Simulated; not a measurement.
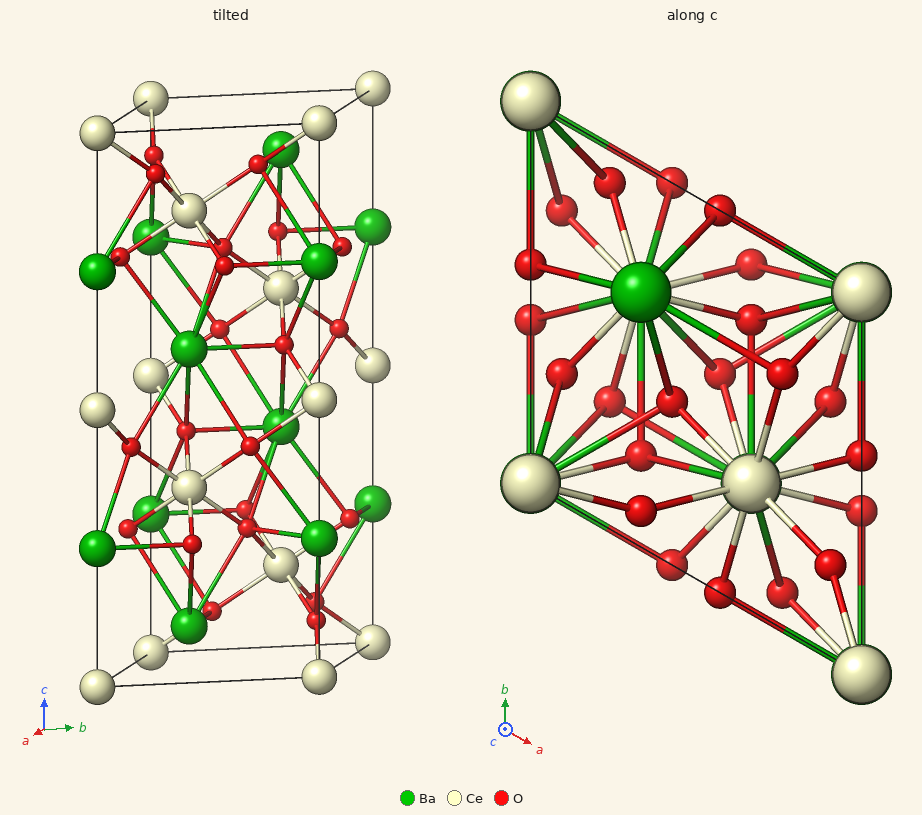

We look at a ball-and-stick model of the crystal slightly off an axis and along the c axis. The edges of the conventional unit cell are marked.

BaCeO3, space group R-3c (No. 167), a = 6.298 Å, b = 6.298 Å, c = 15.239 Å, α = 90.00°, β = 90.00°, γ = 120.00°. Its origin is a structure as deposited in the Crystallography Open Database. Earlier steps of the study may have refined or changed the cell and positions. It was the input of a calculation with the program.

This one geometry was computed with an electronic-structure code (DFT, plane waves, PAW) at three levels of theory: PBEsol, r2SCAN and LDA.

Question: Which level gives the highest pressure at this volume, and what does that say about its equilibrium volume?

Answer: Highest: r2SCAN (-2.0 GPa), which points to the largest equilibrium volume. Lowest, with the smallest volume: LDA (-7.4 GPa). Levels within 0.5 GPa of each other can't be told apart.

Question: How does the band gap change with the level of theory?

Answer: LDA: a gap of 2.18 eV on the k-mesh; PBEsol: a gap of 2.21 eV on the k-mesh; r2SCAN: a gap of 2.49 eV on the k-mesh.

Question: Collect the results in a table.

Answer:
| level | cutoff (eV) | k-mesh of the run's cell | gap (eV) | pressure (GPa) |
| --- | --- | --- | --- | --- |
| PBEsol | 420 | 6×6×6 | 2.21 | -4.4 |
| r2SCAN | 500 | 6×6×6 | 2.49 | -2.0 |
| LDA | 420 | 6×6×6 | 2.18 | -7.4 |

Gaps are taken on the k-mesh or band path of each run.

Wall-clock times with 10 atoms in the input: LDA single point, 5.7 s; PBEsol single point, 6.1 s; r2SCAN single point, 27 s. They ran on 4 threads of Intel Xeon Platinum 8259CL (Skylake/Cascade Lake). Launch command: `dft run input.yaml --threads 4 --pin off --max-ram 8192MiB --backend cpu --events-out ev --progress --plain --runs-dir out`. This isn't a like-for-like benchmark. The hosts were shared with other jobs. The program was a development build.
